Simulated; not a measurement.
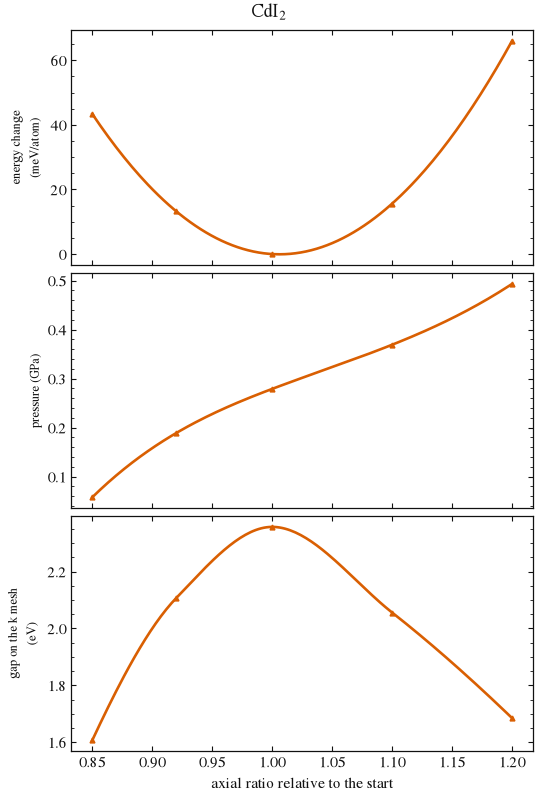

**Figure.** Energy change, pressure and gap on the k mesh against relative axial ratio for CdI₂, space group P-3m1 (No. 164).

The energy change is 43.37 meV/atom at relative axial ratio 0.85 and 65.97 meV/atom at 1.20; the lowest computed point is at relative axial ratio 1.00 (0.00 meV/atom), and no other minimum shows among the points. The pressure rises from 0.058 GPa at relative axial ratio 0.85 to 0.493 GPa at 1.20. The gap on the k mesh stays open and runs from 1.607 eV at relative axial ratio 0.85 to 1.685 eV at 1.20, with its largest value, 2.357 eV, at 1.00.

Computed with an electronic-structure code: deformation of a crystal at fixed volume, lengths along the axis scaled against those across it, fractional coordinates fixed, by plane-wave density functional theory with PAW datasets, free energies less that of the undisturbed cell, pressure positive in compression; scalar-relativistic. Level: PBE with D3(BJ), no spin polarisation.

wave cutoff 420 eV; k mesh 9×9×6; occupations Gaussian; smearing width 0.05 eV; k shift (0, 0, 0) (mesh steps); start as given; path axial; axis direction (0, 0, 1) (Cartesian unit vector).

Starting cell:
```xyz
3
Lattice="4.2440 0.0000 0.0000 -2.1220 3.6754 0.0000 0.0000 0.0000 6.8590" Properties=species:S:1:pos:R:3 pbc="T T T"
Cd    0.0000    0.0000    0.0000
I     0.0000    2.4503    1.7093
I     2.1220    1.2251    5.1497
```

Caveats: odd k mesh can miss points on the zone edge; reference crystal is not relaxed; the atomic fractions, and in a volume scan the shape, are frozen while scaling, which makes layered, chain and framework solids too stiff.

Cost: 5 of the runs behind this (PBE+D3(BJ) single point; inputs of 3 atoms) took 4.6 to 7.6 s of wall time each (median 5.1 s), on one thread (processor not recorded). The program was a development build.
